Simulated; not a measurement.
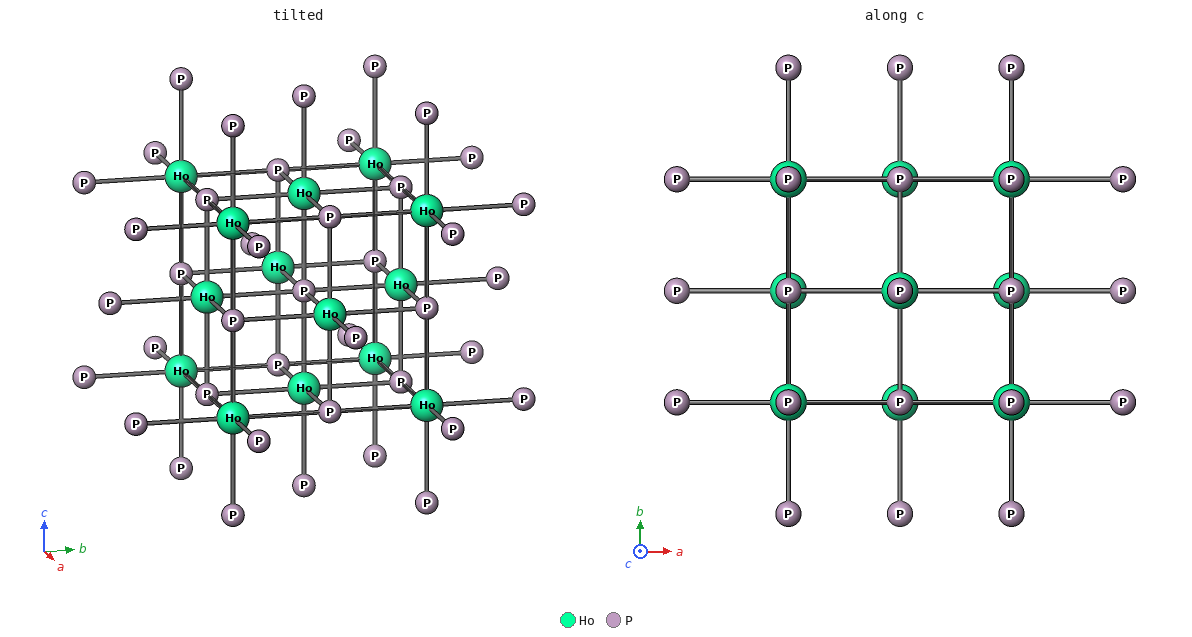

An orthographic ball-and-stick view of the structure, slightly off an axis and along the c axis. The lines enclose the conventional unit cell; boundary atoms appear with their images. A few atoms beyond the faces are included.

Edges and angles: a = 5.626 Å, b = 5.626 Å, c = 5.626 Å, α = 90.00°, β = 90.00°, γ = 90.00°.

The bonds drawn are Ho–P up to 3.54 Å (cut-off distances).

The composition is HoP.

Q: State the lattice type.

A: Face-centred cubic.

Q: Which of the 230 space groups is it?

A: Fm-3m (No. 225), with Ho on 4a and P on 4b.

Q: What structure family is shown?

A: Rock salt (NaCl type).

Q: Which atoms are bonded to P?

A: Each P has six Ho in an octahedral arrangement at about 2.8 Å.

Q: What lies around Ho?

A: Six P in an octahedral arrangement at about 2.8 Å.

Q: What kind of network do the bonds form?

A: The bonds build a three-dimensional framework.

The structure comes from a structure as deposited in the Crystallography Open Database. Earlier steps of the study may have refined or changed the cell and positions. An electronic-structure calculation with the program was run on it.

Timing: a run of the calculation behind this (2 atoms in its input) needed 60 s on one thread of Arm Neoverse V1, with a peak memory of 0.43 GiB. The command was `dft run input.yaml --threads 1 --pin off --max-ram 3072MiB --backend cpu --events-out ev --progress --plain --runs-dir out`. The host was shared with other jobs. The program was a development build.
